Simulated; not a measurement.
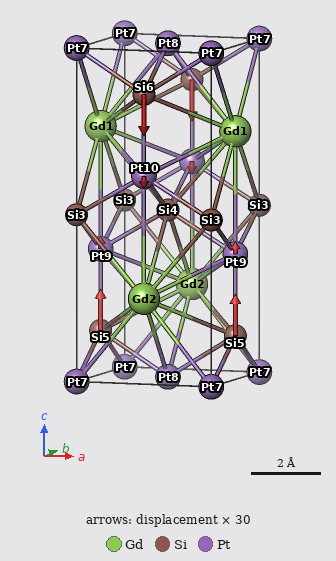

A relaxation of solid GdSi₂Pt₂ (built on the GdSi2Pt2-type type) (coarse preliminary run). The starting structure is drawn; red arrows show the displacements (the part carried along by the change of the cell is left out), magnified 30 times.

The picture is a ball-and-stick view of the cell of the calculation, seen slightly off an axis.

Computed with DFT PBE+U, scalar-relativistic, plane waves, PAW. Set-up: plane-wave cutoff 420 eV; k-point mesh 4 × 4 × 2; occupations gaussian; smearing width 0.05 eV; U Gd 6.0 eV; collinear spin; cell relaxed at fixed volume; force threshold 0.04 eV/Å; at most 40 steps.

Question: Which element moves most?

Answer: Silicon: up to 0.042 Å, against 0.013 Å for platinum.

Question: What did the optimiser do to the structure, and how much energy did it gain?

Answer: The largest moves relative to the cell, 0.042 Å, are those of Si5 and Si6. Si6 goes along −c. By element the largest moves are Si 0.042 Å, Pt 0.013 Å, Gd 0.001 Å. The drawn cell changes at constant volume: a = b 4.197 → 4.190 Å (−0.2 %), c 9.846 → 9.876 Å (+0.3 %). Among the contacts that change: Gd1–Si5 3.810 → 3.863 Å, Si5–Pt7 2.463 → 2.485 Å, Si5–Pt9 2.412 → 2.391 Å, Gd1–Si6 3.213 → 3.194 Å. The space group stays P4/nmm (No. 129). Over 2 accepted moves (3 points after the start) the energy falls by 3.0 meV per atom. Largest force component: 0.68 eV/Å at the start, 0.034 eV/Å at the end. Pressure: 2.61 GPa at the start and 2.42 GPa at the end. The SCF was repeated once at an unchanged geometry on a basis and grid sized afresh for the cell, which shifted the energy by less than 0.05 meV per atom at most.

Limits of the set-up: the k-point mesh is coarse for a cell with partly filled bands.

Timing: the PBE+U fixed-volume relaxation behind this (10 atoms in its input) took 23 s of wall time on 4 threads of AMD EPYC 7R43 (Zen 3), with a peak memory of 0.96 GiB. The command was `dft run input.yaml --threads 4 --pin off --max-ram 8192MiB --backend cpu --events-out ev --progress --plain --runs-dir out`. The host was shared with other jobs. The program was a development build.
